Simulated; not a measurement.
## IrO$_{2}$: single-point calculation (part 2 of 2)

IrO$_{2}$ (slab, 18 atoms in the cell); DFT PBEsol, scalar-relativistic, plane waves, PAW, no spin polarisation; cutoff 420 eV, 11×8×1 k-mesh, Gaussian smearing of 0.1 eV. The structure derives from an entry of the Crystallography Open Database. It belongs to a series of runs on one base structure; here: (1 0 0) slab cut from the bulk.

Geometry of the input (Å; fractional positions):
```
3.1536  0.0000  0.0000
0.0000  4.4715  0.0000
0.0000  0.0000  27.5594
O  0.5000  0.8088  0.2721
O  0.0000  0.3088  0.2912
Ir 0.5000  0.5000  0.3222
O  0.0000  0.6912  0.3533
O  0.5000  0.1912  0.3723
Ir 0.0000  0.0000  0.4034
O  0.5000  0.8088  0.4344
O  0.0000  0.3088  0.4535
Ir 0.5000  0.5000  0.4845
O  0.0000  0.6912  0.5155
O  0.5000  0.1912  0.5346
Ir 0.0000  0.0000  0.5656
O  0.5000  0.8088  0.5966
O  0.0000  0.3088  0.6157
Ir 0.5000  0.5000  0.6467
O  0.0000  0.6912  0.6778
O  0.5000  0.1912  0.6968
Ir 0.0000  0.0000  0.7279
```

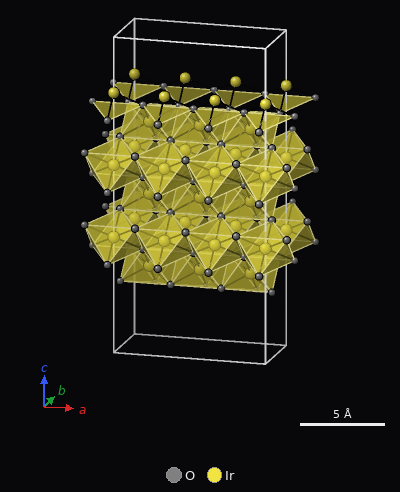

Figure 1. The structure as given in the input (polyhedral view of the 3 × 1 repeat of the cell, with the vacuum cut short, seen slightly off an axis; polyhedra are completed across the faces of the cell). An atom can appear more than once, as a periodic image.

**Output, continued**
```
  k-point 0: bands = ["-90.1597", "-89.8328", "-89.7382", "-89.6935", "-89.6431", "-88.5077", "-47.1777", "-46.9149", "-46.7751", "-46.7452", "-46.7100", "-46.6723", "-46.6557", "-46.6245", "-46.6177", "-46.5609", "-46.5552", "-46.5201", "-46.4363", "-46.3999", "-46.3367", "-45.5963", "-45.3927", "-45.1989", "-17.5872", "-17.2676", "-16.8118", "-16.4455", "-16.2643", "-16.0683", "-15.7055", "-15.5185", "-15.4040", "-15.2932", "-13.9224", "-12.8902", "-6.1664", "-5.9640", "-5.5090", "-5.4131", "-4.6289", "-4.4896", "-4.4838", "-4.4126", "-4.4063", "-4.3707", "-4.2298", "-3.9010", "-3.7041", "-3.2268", "-2.8856", "-2.7222", "-2.6527", "-1.8653", "-1.7790", "-1.7596", "-1.7364", "-1.6935", "-1.3406", "-0.6669", "-0.4743", "-0.2579", "-0.0482", "-0.0309", "-0.0013", "0.4163", "0.7002", "0.8214", "0.8234", "1.0468", "1.2388", "1.2748", "1.3953", "1.5873", "1.6276", "1.7061", "1.8333", "2.0332", "2.0749", "2.1939", "2.2256", "2.3597", "2.5529", "2.7881", "2.9236", "3.1544", "3.4584", "3.7301", "3.8136", "4.0906", "4.4741", "4.8775", "5.2678", "5.6483", "6.4630", "7.4146", "7.5459", "7.6546", "7.7498", "7.8738", "8.1853", "8.1924", "8.5946", "8.6805", "9.3604"]
  k-point 1: bands = ["-90.1597", "-89.8328", "-89.7382", "-89.6935", "-89.6431", "-88.5077", "-47.1777", "-46.9149", "-46.7752", "-46.7452", "-46.7101", "-46.6724", "-46.6559", "-46.6245", "-46.6176", "-46.5609", "-46.5552", "-46.5201", "-46.4363", "-46.3999", "-46.3367", "-45.5964", "-45.3927", "-45.1989", "-17.5330", "-17.2372", "-16.8232", "-16.4603", "-16.2726", "-16.0743", "-15.6997", "-15.5597", "-15.3855", "-15.3334", "-13.9190", "-12.9046", "-6.1221", "-6.0097", "-5.4745", "-5.4352", "-4.6370", "-4.4941", "-4.4850", "-4.4192", "-4.3942", "-4.3756", "-4.1302", "-3.9053", "-3.6260", "-3.2274", "-2.8836", "-2.6855", "-2.5886", "-1.9123", "-1.7933", "-1.7842", "-1.6696", "-1.5442", "-1.2644", "-0.7133", "-0.5918", "-0.3071", "-0.2170", "-0.0283", "0.0145", "0.1998", "0.5662", "0.6860", "0.7896", "0.9869", "1.1604", "1.3440", "1.3847", "1.5935", "1.5961", "1.8622", "1.9129", "2.0599", "2.0744", "2.1972", "2.2132", "2.5082", "2.5576", "2.7841", "2.9084", "3.1680", "3.4572", "3.8037", "3.8134", "4.1801", "4.4755", "4.8044", "5.3605", "5.6479", "6.3777", "7.4144", "7.4927", "7.5430", "7.7502", "7.8695", "8.1911", "8.3655", "8.5072", "8.8295", "9.1999"]
  k-point 2: bands = ["-90.1597", "-89.8328", "-89.7382", "-89.6935", "-89.6431", "-88.5077", "-47.1778", "-46.9149", "-46.7754", "-46.7451", "-46.7103", "-46.6727", "-46.6564", "-46.6245", "-46.6174", "-46.5608", "-46.5552", "-46.5203", "-46.4363", "-46.3999", "-46.3367", "-45.5965", "-45.3927", "-45.1990", "-17.3811", "-17.1518", "-16.8461", "-16.5262", "-16.2981", "-16.1009", "-15.7212", "-15.5885", "-15.4356", "-15.3580", "-13.9136", "-12.9374", "-6.0753", "-6.0416", "-5.4875", "-5.4249", "-4.6570", "-4.5184", "-4.4894", "-4.4360", "-4.3872", "-4.3823", "-3.9155", "-3.8190", "-3.3542", "-3.2275", "-2.7752", "-2.6782", "-2.4592", "-1.9064", "-1.7825", "-1.6851", "-1.5520", "-1.4145", "-1.1328", "-0.8711", "-0.8395", "-0.7966", "-0.4063", "-0.2088", "-0.0231", "0.0588", "0.3359", "0.4756", "0.7590", "0.8181", "1.1094", "1.2836", "1.3994", "1.5756", "1.5783", "1.9096", "2.0617", "2.0663", "2.1965", "2.2170", "2.3253", "2.5568", "2.5903", "2.8473", "2.9641", "3.2513", "3.5822", "3.8112", "3.9045", "4.2462", "4.5139", "4.5727", "5.6457", "5.7563", "6.3067", "7.1512", "7.4116", "7.5397", "7.7460", "7.8668", "8.0160", "8.1876", "8.7331", "8.8579", "9.3397"]
  k-point 29: bands = ["-90.1570", "-89.8299", "-89.7354", "-89.6907", "-89.6402", "-88.5051", "-47.1712", "-47.0224", "-46.8602", "-46.7705", "-46.7365", "-46.7041", "-46.6732", "-46.6659", "-46.6391", "-46.6290", "-46.6124", "-46.5391", "-46.4204", "-46.3841", "-46.3204", "-45.5898", "-45.4906", "-45.1866", "-16.3616", "-16.3355", "-16.1811", "-16.1726", "-16.0320", "-16.0021", "-15.8811", "-15.8039", "-15.7058", "-15.6101", "-13.9314", "-12.8263", "-5.0649", "-5.0625", "-4.8588", "-4.8193", "-4.6454", "-4.5734", "-4.4161", "-4.3461", "-4.1300", "-4.0979", "-3.8854", "-3.7877", "-3.4180", "-3.3678", "-2.8834", "-2.7677", "-2.3188", "-2.2499", "-2.0729", "-2.0326", "-1.8841", "-1.7126", "-1.2074", "-1.0506", "-0.8366", "-0.6767", "-0.5156", "-0.2751", "-0.0524", "0.1573", "0.2114", "0.4073", "0.6218", "0.7187", "1.0474", "1.2739", "1.3365", "1.6958", "1.8472", "1.8738", "1.9182", "1.9505", "2.0268", "2.0457", "2.3481", "2.4527", "2.8457", "2.9405", "2.9971", "3.2949", "3.5195", "3.8734", "3.9376", "4.0244", "4.2432", "4.2969", "5.1615", "5.1765", "5.7088", "5.7228", "6.1925", "7.1280", "7.5527", "7.7620", "8.0130", "8.1853", "8.3546", "10.8486", "11.2729"]
```

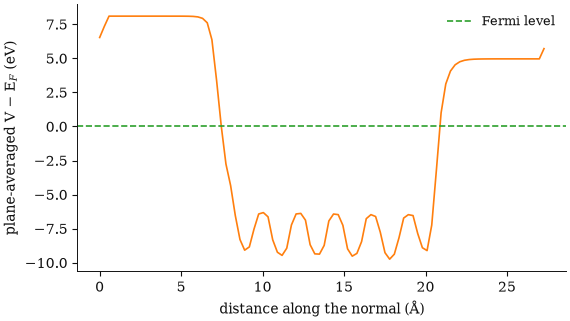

Figure 2. Plane average of the electrostatic potential energy of an electron across the cell, from the Fermi level. The vacuum level lies 4.96 eV above the Fermi level on the upper side and 8.10 eV on the lower.

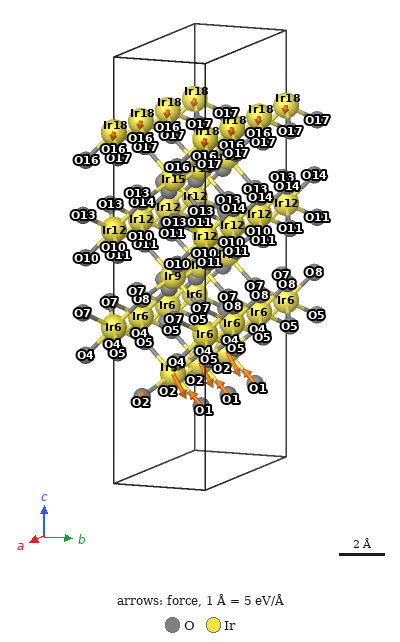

Figure 3. Forces on the atoms as orange arrows (ball-and-stick view of the 3 × 1 repeat of the cell, with the vacuum cut short, seen slightly off an axis; bonded neighbours outside the cell are drawn too; atoms are numbered from 1 in the order of the input); the smallest are left out. The largest act on Ir3 (6.51 eV/Å); O1 (4.51 eV/Å); Ir18 (2.14 eV/Å). The geometry is not a stationary point of this energy.

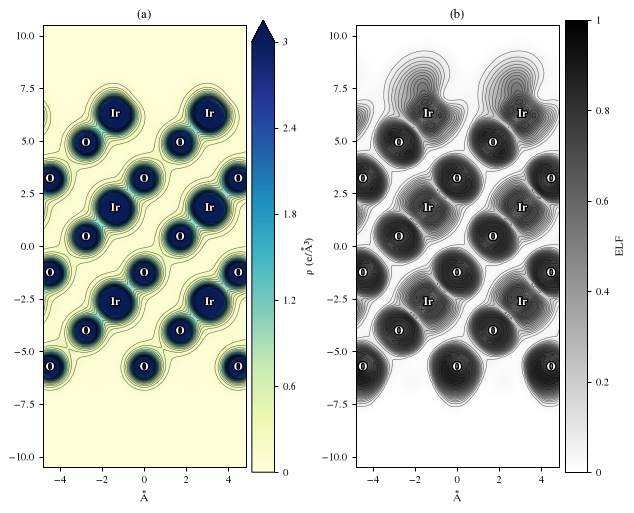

Figure 4. (a) valence electron density; (b) ELF on the (100) plane of the calculation cell, a cut from vacuum to vacuum. Ir–O (1.95 Å): ρ at the midpoint is about 0.99 e/Å³; the ELF is about 0.20 at the midpoint (no shared pair; the contact is polar). The density dies away to nearly zero in the vacuum. The strong features right at Ir lie inside the PAW spheres (semicore, d or f shells) and say nothing about bonding. In a PAW calculation such maps are meaningful between the atoms, not at the nuclei.

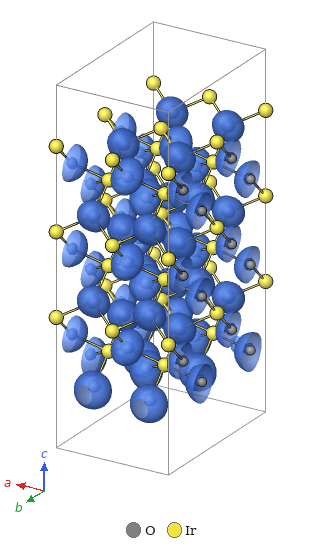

Figure 5. Isosurface of the electron localisation function at 0.65 (blue), seen at an oblique angle. Core shells and regions of very low density are left out. Sticks mark near contacts. Values along some short contacts: Ir–O (1.95 Å): the ELF is about 0.20 at the midpoint; a polar contact without a shared pair, in a metal.

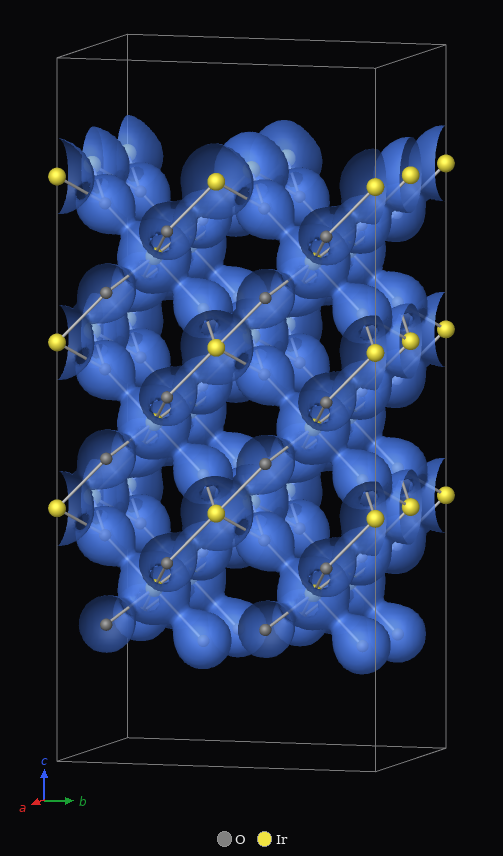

Figure 6. Isosurface of the valence electron density at 0.8 e/Å³ (blue), seen slightly off an axis. Sticks mark near contacts. At this value the density is joined into sheets; it holds about 80 % of the electrons treated as valence (semicore included). On the grid the lowest density along these lines, outside the cores, is 0.97 e/Å³ (Ir–O, 1.95 Å).

**Key numbers**

```json
{"quantity": "outcome", "value": "converged"}
{"quantity": "electrons treated", "value": "174"}
{"quantity": "free energy", "value": "−77502.5263 eV"}
{"quantity": "work function, top face", "value": "4.96 eV"}
{"quantity": "work function, bottom face", "value": "8.10 eV"}
{"quantity": "Fermi energy", "value": "3.740 eV"}
{"quantity": "gap on the k-point mesh", "value": "none (metallic)"}
{"quantity": "work function (upper face)", "value": "4.96 eV"}
{"quantity": "largest force (length of the vector)", "value": "6.514 eV/Å"}
{"quantity": "wall time", "value": "38 s (CPU time 75 s)"}
{"quantity": "peak memory", "value": "1.2 GiB"}
```

**Remarks**

Warnings of the run: the exchange-correlation potential is rough where the density is thin. Spin–orbit coupling is left out, which matters for Ir.

Hardware: 2 threads of AMD EPYC 9R45 (Zen 5). The host was shared, and the program was a development build.
